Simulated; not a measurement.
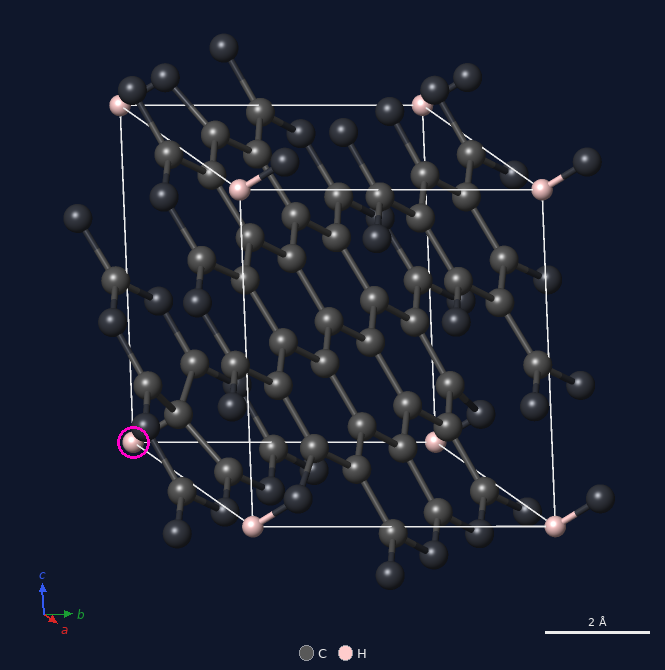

We look at a ball-and-stick model of the crystal slightly off an axis. One simulation cell is framed, with atoms on its boundary repeated. The first bonded neighbours in the surrounding cells are also shown, in fainter colours.

The composition is HC32.

What extended units do the bonds make?

The contacts within bonding distance build HC32 layers parallel to (111).

One atom is circled. What is it, and what surrounds it?

It is the only hydrogen atom in the cell, bonded to one C at about 1.1 Å.

Its origin is a structure listed in the Materials Project, repeated into a supercell with a point defect put in. Later steps of the study changed the cell or its atoms. The program was used for an electronic-structure calculation on it.

Run time: a run of the PBE+D3(BJ) path search behind this (33 atoms in its input) took 4.8 min of wall time on 4 threads of Intel Xeon at 2.6 GHz (Ice Lake), with a peak memory of 1.6 GiB. The host was shared, and the program was a development build.
